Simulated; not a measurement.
# AlNi₃: single-point calculation

AlNi₃ (4 atoms in the cell), computed with DFT PBE, scalar-relativistic, plane waves, PAW, PAW set soft_1, no spin polarisation.

The structure derives from a Materials Project entry.

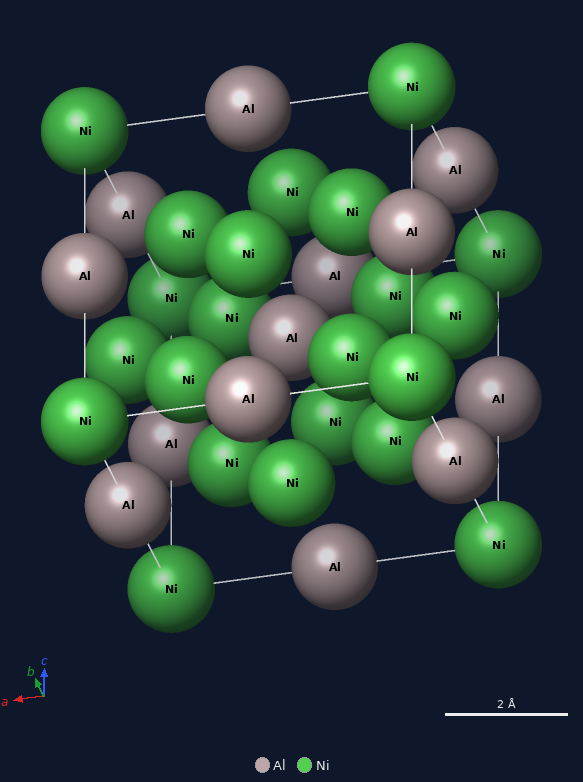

**Figure 1.** The input geometry (spheres-only view of the cell 4 times as large as that of the calculation, set on its symmetry axes, seen at an oblique angle).

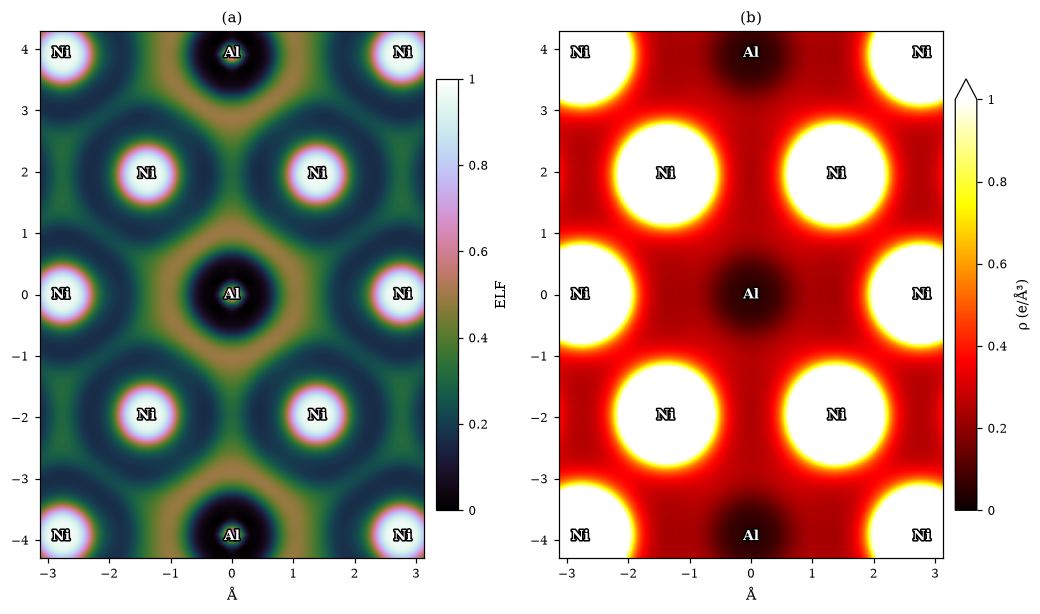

**Figure 2.** (a) electron localisation function; (b) valence pseudo-density on the (110) plane of the conventional cell. Atoms in the plane: Al and Ni. Al–Ni (2.41 Å): ρ at the midpoint is about 0.33 e/Å³; the ELF is about 0.35 at the midpoint, which marks metallic bonding. Ni–Ni (2.41 Å): ρ is about 0.36 e/Å³ halfway; the ELF is about 0.25 at the midpoint; no shared electron pair. Away from the nuclei the density in this plane falls to 0.23 e/Å³ at its lowest. The strong features right at Ni lie inside the PAW spheres (semicore, d or f shells) and say nothing about bonding. The plotted fields are those of the smooth pseudo-waves, so they aren't physical inside the PAW spheres.

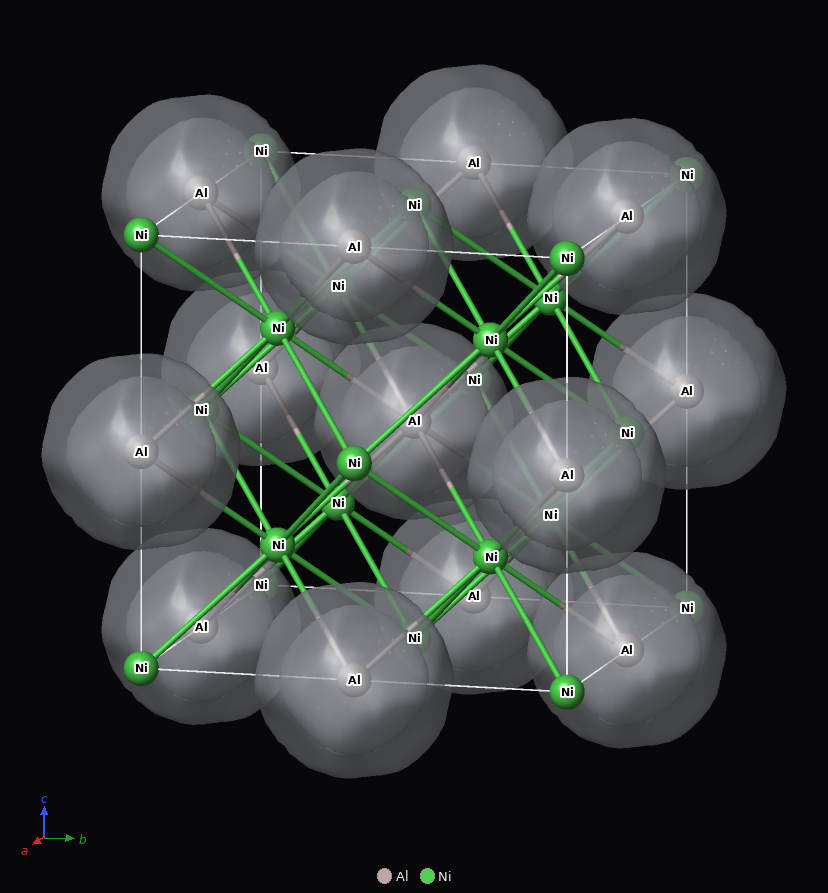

**Figure 3.** Isosurface of the electron localisation function at 0.45 (grey), seen slightly off an axis. Core shells and regions of very low density are left out. Sticks mark near contacts. The outline is the cell set on symmetry axes. Values along some short contacts: Ni–Ni (2.41 Å): the ELF is about 0.25 at the midpoint; no shared electron pair.

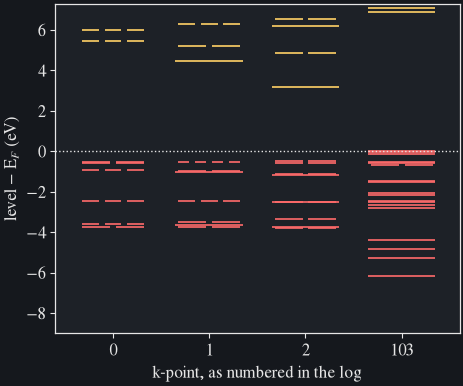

**Figure 4.** Kohn–Sham levels near the Fermi level (dotted) at the few k-points that the log prints; levels within 0.02 eV of each other stand side by side. The system is metallic on the full mesh.

The input and output of the run follow.

The input
```yaml
crystal:
  lattice:
    - [0.0, 2.7845234571, 2.7845234571]
    - [2.7845234571, 0.0, 2.7845234571]
    - [2.7845234571, 2.7845234571, 0.0]
  atoms:
    - { symbol: Al, position: [0.5, 0.5, 0.5] }
    - { symbol: Ni, position: [0.25, 0.25, 0.25] }
    - { symbol: Ni, position: [0.0, 0.0, 0.0] }
    - { symbol: Ni, position: [0.75, 0.75, 0.75] }
basis:
  ecutwfc: 520.0
kpoints:
  mp_grid: { grid: [14, 14, 14] }
hamiltonian:
  xc: pbe
  pseudopotentials: { kind: paw, paw: { folder: soft_1 } }
scf:
  occupations: { method: gaussian, width: 0.15 }
output:
  forces: true
  stress: true
  eigenvalues: true
  write_density: true
  write_potential: true
  elf: true
  volumetric_format: npy
```

Command:
```bash
dft run input.yaml --threads 4 --pin off --max-ram 8192MiB --backend cpu --events-out ev --progress --plain --runs-dir out
```

What the program printed
```
Engine: dft, aarch64-unknown-linux-gnu
Pseudopotentials: kind: paw
Pseudopotential: Al, paw, valence charge 3, recommended cutoff 420 eV (normal), [file]
Pseudopotential: Ni, paw, valence charge 18, recommended cutoff 420 eV (normal), [file]
Functional definition: PBE
  parameter kappa = 0.804
  parameter beta = 0.06672455060314922
  exchange = pbe_x(kappa = kappa, mu = beta*pi^2/3)
  correlation = pbe_c(beta = beta)
Crystal: 4 atoms, lattice volume = 43.180 Å³
Basis set: ecut = 520 eV, 1211 PW (Γ), exchange–correlation on 60×60×60 points (8 copies of the dense FFT grid, shifted against one another)
Bands: 35, of which v1, the nominal top of the filled ones, is band 29 counted from 1 (28 counted from 0)
Symmetry: 48 space group operations
Space group: Fm-3m (ITA 225), of the structure as read, at distance tolerance 3.5e-5 Å
k-points: 104 of 2744
Non-local potential: Al, projectors of the file, l = 0: 2, l = 1: 2, l = 2: 1
Non-local potential: Ni, projectors of the file, l = 0: 3, l = 1: 2, l = 2: 3, l = 3: 1
PAW form: soft (Blöchl's): semilocal exchange-correlation on the pseudo side does not see the compensation charge
PAW one-centre angular grid: Al, 110 points (default); XC on 64 Gauss nodes
PAW one-centre angular grid: Ni, 590 points (default); XC on 64 Gauss nodes
Initial density: superposition of atomic densities (chi_scale 0.1, normalization cell, long waves kept (reshape's long-wave potential 0.00 eV rms))
Initial wavefunctions: pseudopotential atomic-orbital guess
Functional: x = pbe(κ = 0.804, μ = 0.2195149727645171), c = pbe(β = 0.06672455060314922)
SCF iter   1: F=—  HF=-18058.618833 eV  |F-HF|=—  |Δ(HF+E_count)|=         —  Δρ=6.83e-2  dr2=1.80e0  ethr=3.10e-3  ⟨swp⟩=5.1  Hψ=14598  notcnv=0
preconditioner: auto → Kerker (q_TF=auto, 2.858 Å⁻¹)  [metal: Δε(μ)=0.003 eV  Ē_g=8.000 eV  σ=0.150 eV  W_gap=0.01  n_scr=14 (ndim 8)  ℏωp=32.5 eV  f_vac=0.000  D(μ)=2.18/eV (n_scr^D=14)]
SCF iter   2: F=—  HF=-18058.325864 eV  |F-HF|=—  |Δ(HF+E_count)|=   2.93e-1  Δρ=2.93e-2  dr2=5.34e-1  ethr=3.10e-3  ⟨swp⟩=2.3  Hψ=5033  notcnv=0  defer=131
SCF iter   3: F=—  HF=-18058.165537 eV  |F-HF|=—  |Δ(HF+E_count)|=   1.60e-1  Δρ=1.72e-2  dr2=1.65e-1  ethr=9.37e-4  ⟨swp⟩=2.0  Hψ=4601  notcnv=0  defer=131
SCF iter   4: F=—  HF=-18058.119872 eV  |F-HF|=—  |Δ(HF+E_count)|=   4.57e-2  Δρ=4.58e-3  dr2=6.89e-3  ethr=2.90e-4  ⟨swp⟩=2.0  Hψ=5482  notcnv=0  defer=131
SCF iter   5: F=—  HF=-18058.118647 eV  |F-HF|=—  |Δ(HF+E_count)|=   1.23e-3  Δρ=1.32e-3  dr2=9.33e-4  ethr=1.21e-5  ⟨swp⟩=2.6  Hψ=6770  notcnv=0  defer=124
SCF iter   6: F=—  HF=-18058.118477 eV  |F-HF|=—  |Δ(HF+E_count)|=   1.69e-4  Δρ=3.10e-4  dr2=2.67e-5  ethr=1.64e-6  ⟨swp⟩=2.0  Hψ=5240  notcnv=0  defer=124
SCF iter   7: F=—  HF=-18058.118477 eV  |F-HF|=—  |Δ(HF+E_count)|=   1.46e-7  Δρ=1.82e-4  dr2=1.01e-5  ethr=4.68e-8  ⟨swp⟩=2.0  Hψ=6557  notcnv=0  defer=125
SCF iter   8: F=—  HF=-18058.118476 eV  |F-HF|=—  |Δ(HF+E_count)|=   8.73e-7  Δρ=4.78e-5  dr2=7.74e-7  ethr=1.78e-8  ⟨swp⟩=1.6  Hψ=3615  notcnv=0  defer=125
SCF iter   9: F=-18058.118476 eV  HF=-18058.118476 eV  |F-HF|=4.60e-8  |Δ(HF+E_count)|=   1.07e-7  Δρ=1.18e-5  dr2=4.82e-8  ethr=1.75e-10  ⟨swp⟩=13.0  Hψ=28121  notcnv=0
SCF 1 converged in 9 iterations: F = -18058.118476 eV  dr2 = 4.82e-8
  greatest PAW one-centre occupation: 1.001 electrons in one spin orbital (limit 2), on the Ni atom at site 3 (counted from 0), in its partial waves of l = 1
SCF converged after 9 iterations
Free energy (F): -18058.118476 eV
Harris-Foulkes:  -18058.118476 eV  (|F-HF|=4.60e-8)
Internal energy: -18058.087466 eV  (E = F + TS)
E sigma→0 (E₀):  -18058.102971 eV
Entropy (-TS):   -0.031010 eV (-7.753 meV/atom)
Fermi energy:    16.663734 eV
--- Per-component energies (eV) ---
  E_band       = -891.967515
  E_kinetic    = 1052.760945
  E_local      = -9673.661144  (includes V_loc(G=0)·N_el)
  E_nonlocal   = -339.888087
  E_hartree    = 5175.860248
  E_xc         = -379.895993
  E_vxc        = -470.871683  (∫ρ·V_xc dr)
  E_paw        = -5445.774467  (= ΣΔE_a)
  E_vpaw       = -1812.038432  (= ΣTr[D̂ρ^β])
  E_aug_tail   = 0.001252  (compensation charges beyond the density's cutoff)
  E_ewald      = -8447.490220
  E_smearing   = -0.031010  (= −TS)
  E_closure    = -0.000000  (closes the sum)
  Σ components = -18058.118476   (vs F -18058.118476, Δ=0.00e0)
--- Forces (eV/Å), atoms counted from 1 ---
  atom   1  Al    -0.00000000     0.00000000     0.00000000
  atom   2  Ni     0.00000000     0.00000000    -0.00000000
  atom   3  Ni    -0.00000000     0.00000000    -0.00000000
  atom   4  Ni     0.00000000     0.00000000     0.00000000
  max |Σ_I F_I| component: 5.55e-17 eV/Å
--- Stress (GPa, compression-positive) ---
       11.205717      -0.000000       0.000000
        0.000000      11.205717       0.000000
       -0.000000      -0.000000      11.205717
  P = ⅓ Tr σ = 11.2057 GPa (112.057 kbar)
--- Band table (eV; the first three rows and the last of 104) ---
  k-point 0: bands = ["-86.4019", "-86.3921", "-86.1594", "-46.8260", "-46.8260", "-46.8260", "-46.8139", "-46.8139", "-46.8139", "-46.5598", "-46.5598", "-46.5598", "6.2801", "12.9324", "12.9324", "13.0738", "13.0738", "13.0738", "14.2050", "14.2050", "14.2050", "15.7259", "15.7259", "15.7259", "16.0945", "16.0945", "16.1235", "16.1235", "22.1370", "22.1370", "22.1370", "22.6544", "22.6544", "22.6544", "24.0002"]
  k-point 1: bands = ["-86.4017", "-86.3922", "-86.1595", "-46.8282", "-46.8264", "-46.8264", "-46.8137", "-46.8137", "-46.8114", "-46.5602", "-46.5595", "-46.5595", "6.3573", "12.8970", "12.8970", "13.0319", "13.1514", "13.1514", "14.1949", "14.1964", "14.1964", "15.6540", "15.6763", "15.6763", "16.1126", "16.1126", "16.1187", "16.1187", "21.1360", "21.8706", "21.8706", "22.9396", "22.9396", "22.9468", "24.3525"]
  k-point 2: bands = ["-86.4012", "-86.3925", "-86.1598", "-46.8314", "-46.8275", "-46.8275", "-46.8133", "-46.8133", "-46.8074", "-46.5611", "-46.5589", "-46.5589", "6.5873", "12.8672", "12.8672", "12.9047", "13.3024", "13.3024", "14.1350", "14.1738", "14.1738", "15.4776", "15.5530", "15.5530", "16.0926", "16.0926", "16.1569", "16.1569", "19.8313", "21.5205", "21.5205", "22.8638", "23.1848", "23.1848", "24.7712"]
  k-point 103: bands = ["-86.3960", "-86.3955", "-86.1620", "-46.8560", "-46.8328", "-46.8306", "-46.8198", "-46.7942", "-46.7935", "-46.5648", "-46.5591", "-46.5504", "10.4981", "11.3893", "11.8150", "12.2844", "13.8386", "13.9993", "14.1293", "14.1852", "14.4977", "14.6210", "15.1439", "15.2150", "15.9819", "15.9950", "16.0887", "16.1381", "16.5421", "16.6288", "16.6623", "23.5640", "23.7230", "25.1638", "25.2348"]
```

Key numbers

```csv
quantity,value
outcome,converged
space group (tolerance 0.01 Å),Fm-3m (225)
electrons treated,57
free energy,−18058.1185 eV
Fermi energy,16.664 eV
gap on the k-point mesh,none (metallic)
pressure,11.21 GPa
largest force (length of the vector),under 0.001 eV/Å
hardware,"4 threads of Arm Neoverse N1, 98 GiB of memory available, shared host"
wall time,7.6 s (CPU time 28 s)
peak memory,0.47 GiB
```

Notes

The run has no spin polarisation, so a magnetic state may lie lower. The cell is under a pressure of 11.2 GPa at this level, so it is not at its volume of zero pressure.
